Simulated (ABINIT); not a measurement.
## MgAu: phonon calculation (part 2 of 2)

Continued. System: MgAu (2 atoms in the cell). Method: Kohn-Sham DFT of a periodic cell, PBEsol, PseudoDojo NC SR PBEsol v0.4.1 standard, no spin polarisation (ABINIT 10.8.3); cutoff 1142.88 eV, 10×10×10 k-mesh, cold smearing of 0.1 eV. The structure derives from an entry of the Crystallography Open Database.

Geometry of the input (Å; fractional positions):
```
3.2626  0.0000  0.0000
0.0000  3.2626  0.0000
0.0000  0.0000  3.2626
Au 0.0000  0.0000  0.0000
Mg 0.5000  0.5000  0.5000
```

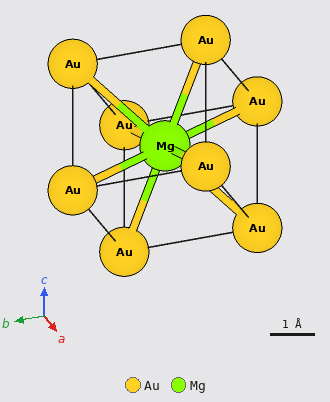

Fig. 1: The structure (ball-and-stick view of the cell of the calculation, seen at an oblique angle). An atom can appear more than once, as a periodic image.

**The program's output, continued**
```
 cartesian forces (eV/Angstrom) at end:
    1     -0.00000000000000    -0.00000000000000    -0.00000000000000
    2     -0.00000000000000    -0.00000000000000    -0.00000000000000
 frms,max,avg= 0.0000000E+00 0.0000000E+00   0.000E+00  0.000E+00  0.000E+00 e/A
 length scales=  1.000000000000  1.000000000000  1.000000000000 bohr
              =  0.529177210544  0.529177210544  0.529177210544 angstroms
 Fermi (or HOMO) energy (hartree) =   0.34564   Average Vxc (hartree)=  -0.43133
 Eigenvalues (hartree) for nkpt=  56  k points:
 kpt#   1, nband= 23, wtk=  0.00100, kpt=  0.0000  0.0000  0.0000 (reduced coord)
  -3.56222   -2.42820   -1.77160   -1.77160   -1.77160   -1.21406   -1.21406   -1.21406
   0.00787    0.13127    0.13127    0.19635    0.19635    0.19635    0.54178    0.54178
   0.54178    0.67277    0.67277    0.71750    0.98252    0.98252    0.98252
      occupation numbers for kpt#   1
   2.00000    2.00000    2.00000    2.00000    2.00000    2.00000    2.00000    2.00000
   2.00000    2.00000    2.00000    2.00000    2.00000    2.00000    0.00000    0.00000
   0.00000    0.00000    0.00000    0.00000    0.00000    0.00000    0.00000
 prteigrs : prtvol=0 or 1, do not print more k-points.

--- !EnergyTerms
iteration_state     : {dtset: 1, }
comment             : Components of total free energy in Hartree
kinetic             :  7.63206860840797E+01
hartree             :  4.93750901586092E+01
xc                  : -3.29394472472148E+01
Ewald energy        : -1.30788382793924E+02
psp_core            :  5.12303485928958E+00
local_psp           : -1.58147784201702E+02
non_local_psp       : -1.57149393196002E+01
internal            : -2.06771742460462E+02
'-kT*entropy'       : -5.05853709577681E-05
total_energy        : -2.06771793045833E+02
total_energy_eV     : -5.62654712534421E+03
band_energy         : -2.76253092622746E+01
...

 Cartesian components of stress tensor (hartree/bohr^3)
  sigma(1 1)=  1.53919304E-05  sigma(3 2)=  0.00000000E+00
  sigma(2 2)=  1.53919304E-05  sigma(3 1)=  0.00000000E+00
  sigma(3 3)=  1.53919304E-05  sigma(2 1)=  0.00000000E+00

-Cartesian components of stress tensor (GPa)         [Pressure= -4.5285E-01 GPa]
- sigma(1 1)=  4.52846227E-01  sigma(3 2)=  0.00000000E+00
- sigma(2 2)=  4.52846227E-01  sigma(3 1)=  0.00000000E+00
- sigma(3 3)=  4.52846227E-01  sigma(2 1)=  0.00000000E+00

================================================================================
== DATASET  2 ==================================================================

--- !DatasetInfo
iteration_state: {dtset: 2, }
dimensions: {natom: 2, nkpt: 504, mband: 23, nsppol: 1, nspinor: 1, nspden: 1, mpw: 3112, }
cutoff_energies: {ecut:  42.0, pawecutdg:  -1.0, }
electrons: {nelect:   2.90000000E+01, charge:   0.00000000E+00, occopt:   4.00000000E+00, tsmear:   3.67493000E-03, }
meta: {optdriver: 1, rfphon: 1, }
...

 mkfilename : getwfk/=0, take file _WFK from output of DATASET   1.

 Real(R)+Recip(G) space primitive vectors, cartesian coordinates (Bohr,Bohr^-1):
 R(1)=  6.1654169  0.0000000  0.0000000  G(1)=  0.1621950  0.0000000  0.0000000
 R(2)=  0.0000000  6.1654169  0.0000000  G(2)=  0.0000000  0.1621950  0.0000000
 R(3)=  0.0000000  0.0000000  6.1654169  G(3)=  0.0000000  0.0000000  0.1621950
 Unit cell volume ucvol=  2.3436208E+02 bohr^3
 Angles (23,13,12)=  9.00000000E+01  9.00000000E+01  9.00000000E+01 degrees
 setup1 : take into account q-point for computing boxcut.

 getcut: wavevector=  0.0000  0.0000  0.0000  ngfft=  36  36  36
         ecut(hartree)=     42.000   => boxcut(ratio)=   2.00148
--------------------------------------------------------------------------------

 ==>  initialize data related to q vector <==

 The list of irreducible perturbations for this q vector is:
    1)    idir= 1    ipert=   1
    2)    idir= 1    ipert=   2

================================================================================

 The perturbation idir=   2  ipert=   1 is
 symmetric of a previously calculated perturbation.
 So, its SCF calculation is not needed.

 The perturbation idir=   3  ipert=   1 is
 symmetric of a previously calculated perturbation.
 So, its SCF calculation is not needed.

 The perturbation idir=   2  ipert=   2 is
 symmetric of a previously calculated perturbation.
 So, its SCF calculation is not needed.

 The perturbation idir=   3  ipert=   2 is
 symmetric of a previously calculated perturbation.
 So, its SCF calculation is not needed.

--------------------------------------------------------------------------------
 Perturbation wavevector (in red.coord.)   0.000000  0.000000  0.000000
 Perturbation : displacement of atom   1   along direction   1
 Found     8 symmetries that leave the perturbation invariant.
 symkpt : the number of k-points, thanks to the symmetries,
 is reduced to   126 .

--------------------------------------------------------------------------------

--------------------------------------------------------------------------------

 dfpt_looppert : total number of electrons, from k and k+q
  fully or partially occupied states are    2.900000E+01 and    2.900000E+01.
 Initialisation of the first-order wave-functions :
  ireadwf=   0

--- !BeginCycle
iteration_state: {dtset: 2, }
solver: {iscf: 7, nstep: 80, nline: 4, wfoptalg: 0, }
tolerances: {tolvrs: 1.00E-10, }
...

     iter   2DEtotal(Ha)        deltaE(Ha) residm    vres2
-ETOT  1   2.6305436478334     -5.016E+03 9.777E+00 5.966E+02
 ETOT  2   1.3421174775941     -1.288E+00 3.478E-02 1.532E+02
 ETOT  3   1.2863188411312     -5.580E-02 6.000E-04 8.984E-01
 ETOT  4   1.2860244860777     -2.944E-04 1.188E-05 4.621E-02
 ETOT  5   1.2860050371302     -1.945E-05 5.454E-07 9.614E-04
 ETOT  6   1.2860046080706     -4.291E-07 5.907E-08 6.559E-06
 ETOT  7   1.2860046058869     -2.184E-09 9.074E-09 3.748E-08
 ETOT  8   1.2860046058732     -1.364E-11 1.211E-09 5.227E-09
 ETOT  9   1.2860046060451      1.719E-10 1.690E-10 1.939E-09
 ETOT 10   1.2860046059160     -1.291E-10 2.466E-11 2.319E-12

 At SCF step   10       vres2   =  2.32E-12 < tolvrs=  1.00E-10 =>converged.
================================================================================

 ----iterations are completed or convergence reached----

 Mean square residual over all n,k,spin=   95.201E-16; max=  24.663E-12

 2DEtotal=    0.1286004606E+01 Ha. Also 2DEtotal=    0.349939680457E+02 eV
    (2DErelax=   -5.0176344643E+03 Ha. 2DEnonrelax=    5.0189204689E+03 Ha)
    (  non-var. 2DEtotal :    1.2860048059E+00 Ha)

--------------------------------------------------------------------------------
 Perturbation wavevector (in red.coord.)   0.000000  0.000000  0.000000
 Perturbation : displacement of atom   2   along direction   1
 Found     8 symmetries that leave the perturbation invariant.
 symkpt : the number of k-points, thanks to the symmetries,
 is reduced to   126 .

--------------------------------------------------------------------------------

--------------------------------------------------------------------------------

 dfpt_looppert : total number of electrons, from k and k+q
  fully or partially occupied states are    2.900000E+01 and    2.900000E+01.
 Initialisation of the first-order wave-functions :
  ireadwf=   0

--- !BeginCycle
iteration_state: {dtset: 2, }
solver: {iscf: 7, nstep: 80, nline: 4, wfoptalg: 0, }
tolerances: {tolvrs: 1.00E-10, }
...

     iter   2DEtotal(Ha)        deltaE(Ha) residm    vres2
-ETOT  1   2.0523425599922     -1.008E+04 1.047E+01 5.671E+02
 ETOT  2   1.5696449494581     -4.827E-01 6.150E-02 4.080E+01
 ETOT  3   1.5526042197298     -1.704E-02 6.079E-04 1.718E+00
 ETOT  4   1.5521134512101     -4.908E-04 1.948E-05 2.087E-02
 ETOT  5   1.5521032918941     -1.016E-05 1.202E-06 2.389E-04
 ETOT  6   1.5521032629740     -2.892E-08 3.577E-08 9.117E-06
 ETOT  7   1.5521032587412     -4.233E-09 5.031E-09 1.332E-08
 ETOT  8   1.5521032587885      4.729E-11 1.184E-10 4.901E-10
 ETOT  9   1.5521032589195      1.310E-10 3.848E-11 3.001E-10
 ETOT 10   1.5521032586939     -2.256E-10 1.047E-12 3.962E-12

 At SCF step   10       vres2   =  3.96E-12 < tolvrs=  1.00E-10 =>converged.
================================================================================

 ----iterations are completed or convergence reached----

 Mean square residual over all n,k,spin=   45.199E-17; max=  10.475E-13

 2DEtotal=    0.1552103259E+01 Ha. Also 2DEtotal=    0.422348812660E+02 eV
    (2DErelax=   -1.0078775699E+04 Ha. 2DEnonrelax=    1.0080327802E+04 Ha)
    (  non-var. 2DEtotal :    1.5521041652E+00 Ha)

================================================================================

 ---- first-order wavefunction calculations are completed ----

 ==> Compute Derivative Database <==

  Dynamical matrix, in cartesian coordinates,
   if specified in the inputs, asr has been imposed
     j1       j2             matrix element
  dir pert dir pert     real part    imaginary part

   1    1   1    1         0.0338156659         0.0000000000
   1    1   1    2        -0.0338156659         0.0000000000

   2    1   2    1         0.0338156659         0.0000000000
   2    1   2    2        -0.0338156659         0.0000000000

   3    1   3    1         0.0338156659         0.0000000000
   3    1   3    2        -0.0338156659         0.0000000000

   1    2   1    1        -0.0338156187         0.0000000000
   1    2   1    2         0.0338156187         0.0000000000

   2    2   2    1        -0.0338156187         0.0000000000
   2    2   2    2         0.0338156187         0.0000000000

   3    2   3    1        -0.0338156187         0.0000000000
   3    2   3    2         0.0338156187         0.0000000000

  Phonon wavevector (reduced coordinates) :  0.00000  0.00000  0.00000
 Phonon energies in Hartree :
   0.000000E+00  0.000000E+00  0.000000E+00  9.259710E-04  9.259710E-04
   9.259710E-04
 Phonon frequencies in cm-1    :
   0.000000E+00  0.000000E+00  0.000000E+00  2.032271E+02  2.032271E+02
   2.032271E+02

== END DATASET(S) ==============================================================
================================================================================

 -outvars: echo values of variables after computation  --------
            acell      1.0000000000E+00  1.0000000000E+00  1.0000000000E+00 Bohr
           etotal1    -2.0677179305E+02
           etotal2     1.5521032587E+00
            fcart1    -0.0000000000E+00 -0.0000000000E+00 -0.0000000000E+00
                      -0.0000000000E+00 -0.0000000000E+00 -0.0000000000E+00
            fcart2     0.0000000000E+00  0.0000000000E+00  0.0000000000E+00
                       0.0000000000E+00  0.0000000000E+00  0.0000000000E+00
            rprim      6.1654168826E+00  0.0000000000E+00  0.0000000000E+00
                       0.0000000000E+00  6.1654168826E+00  0.0000000000E+00
                       0.0000000000E+00  0.0000000000E+00  6.1654168826E+00
           strten1     1.5391930391E-05  1.5391930391E-05  1.5391930391E-05
                       0.0000000000E+00  0.0000000000E+00  0.0000000000E+00
           strten2     0.0000000000E+00  0.0000000000E+00  0.0000000000E+00
                       0.0000000000E+00  0.0000000000E+00  0.0000000000E+00
           xangst      0.0000000000E+00  0.0000000000E+00  0.0000000000E+00
                       1.6312990539E+00  1.6312990539E+00  1.6312990539E+00
             xred      0.0000000000E+00  0.0000000000E+00  0.0000000000E+00
                       5.0000000000E-01  5.0000000000E-01  5.0000000000E-01
 Calculation completed.
```

**File anaddb.abo**
```
.Version 10.8.3 of ANADDB
================================================================================

 -outvars_anaddb: echo values of input variables ----------------------

 Miscellaneous information :
       eivec         1
         asr         1
      chneut         0
 First list of wavevector (reduced coord.) :
       nph1l         1
       qph1l
                     0.00000000E+00  0.00000000E+00  0.00000000E+00    1.000E+00

================================================================================

 read the DDB information and perform some checks

  ==== Info on the Cryst% object ====
 Real(R)+Recip(G) space primitive vectors, cartesian coordinates (Bohr,Bohr^-1):
 R(1)=  6.1654169  0.0000000  0.0000000  G(1)=  0.1621950  0.0000000  0.0000000
 R(2)=  0.0000000  6.1654169  0.0000000  G(2)=  0.0000000  0.1621950  0.0000000
 R(3)=  0.0000000  0.0000000  6.1654169  G(3)=  0.0000000  0.0000000  0.1621950
 Unit cell volume ucvol=  2.3436208E+02 bohr^3
 Angles (23,13,12)=  9.00000000E+01  9.00000000E+01  9.00000000E+01 degrees
 Time-reversal symmetry is present
 Reduced atomic positions [iatom, xred, symbol]:
    1)    0.0000000  0.0000000  0.0000000  Au
    2)    0.5000000  0.5000000  0.5000000  Mg

 DDB file with 3 blocks has been read.

================================================================================

 Treat the first list of vectors

  Phonon wavevector (reduced coordinates) :  0.00000  0.00000  0.00000
 Phonon energies in Hartree :
   0.000000E+00  0.000000E+00  0.000000E+00  9.259710E-04  9.259710E-04
   9.259710E-04
 Phonon frequencies in cm-1    :
   0.000000E+00  0.000000E+00  0.000000E+00  2.032271E+02  2.032271E+02
   2.032271E+02

 Eigendisplacements
 (will be given, for each mode : in cartesian coordinates
   for each atom the real part of the displacement vector,
   then the imaginary part of the displacement vector - absolute values smaller than 1.0d-7 are set to zero)
  Mode number    1   Energy    0.000000E+00
 Attention : low frequency mode.
   (Could be unstable or acoustic mode)
   1  0.00000000E+00  0.00000000E+00  1.57455247E-03
      0.00000000E+00  0.00000000E+00  0.00000000E+00
   2  0.00000000E+00  0.00000000E+00  1.57455357E-03
      0.00000000E+00  0.00000000E+00  0.00000000E+00
  Mode number    2   Energy    0.000000E+00
 Attention : low frequency mode.
   (Could be unstable or acoustic mode)
   1  0.00000000E+00  1.57455247E-03  0.00000000E+00
      0.00000000E+00  0.00000000E+00  0.00000000E+00
   2  0.00000000E+00  1.57455357E-03  0.00000000E+00
      0.00000000E+00  0.00000000E+00  0.00000000E+00
  Mode number    3   Energy    0.000000E+00
 Attention : low frequency mode.
   (Could be unstable or acoustic mode)
   1  1.57455247E-03  0.00000000E+00  0.00000000E+00
      0.00000000E+00  0.00000000E+00  0.00000000E+00
   2  1.57455357E-03  0.00000000E+00  0.00000000E+00
      0.00000000E+00  0.00000000E+00  0.00000000E+00
  Mode number    4   Energy    9.259710E-04
   1  0.00000000E+00  0.00000000E+00  5.53106834E-04
      0.00000000E+00  0.00000000E+00  0.00000000E+00
   2  0.00000000E+00  0.00000000E+00 -4.48234780E-03
      0.00000000E+00  0.00000000E+00  0.00000000E+00
  Mode number    5   Energy    9.259710E-04
   1  0.00000000E+00 -5.53106834E-04  0.00000000E+00
      0.00000000E+00  0.00000000E+00  0.00000000E+00
   2  0.00000000E+00  4.48234780E-03  0.00000000E+00
      0.00000000E+00  0.00000000E+00  0.00000000E+00
  Mode number    6   Energy    9.259710E-04
   1  5.53106834E-04  0.00000000E+00  0.00000000E+00
      0.00000000E+00  0.00000000E+00  0.00000000E+00
   2 -4.48234780E-03  0.00000000E+00  0.00000000E+00
      0.00000000E+00  0.00000000E+00  0.00000000E+00

 Analysis of degeneracies and characters (maximum tolerance=1.00E-06 a.u.)
 For each vibration mode, or group of modes if degenerate,
 the characters are given for each symmetry operation (see the list in the log file).
 Symmetry characters of vibration mode #   1
       degenerate with vibration modes #   2 to    3
  3.0 -3.0 -1.0  1.0 -1.0  1.0 -1.0  1.0  1.0 -1.0 -1.0  1.0  1.0 -1.0 -1.0  1.0
 -0.0  0.0 -0.0  0.0  0.0 -0.0  0.0 -0.0  1.0 -1.0 -1.0  1.0 -1.0  1.0  1.0 -1.0
 -0.0  0.0  0.0 -0.0  0.0 -0.0 -0.0  0.0  1.0 -1.0  1.0 -1.0 -1.0  1.0 -1.0  1.0
 Symmetry characters of vibration mode #   4
       degenerate with vibration modes #   5 to    6
  3.0 -3.0 -1.0  1.0 -1.0  1.0 -1.0  1.0  1.0 -1.0 -1.0  1.0  1.0 -1.0 -1.0  1.0
 -0.0  0.0 -0.0  0.0  0.0 -0.0  0.0 -0.0  1.0 -1.0 -1.0  1.0 -1.0  1.0  1.0 -1.0
 -0.0  0.0  0.0 -0.0  0.0 -0.0 -0.0  0.0  1.0 -1.0  1.0 -1.0 -1.0  1.0 -1.0  1.0

================================================================================

 anaddb : the run completed successfully.
```

Run time: the PBEsol phonon run behind this took 2.2 min (wall time) on 4 MPI ranks of Arm Neoverse V2. The host was shared with other jobs, which can slow a run.
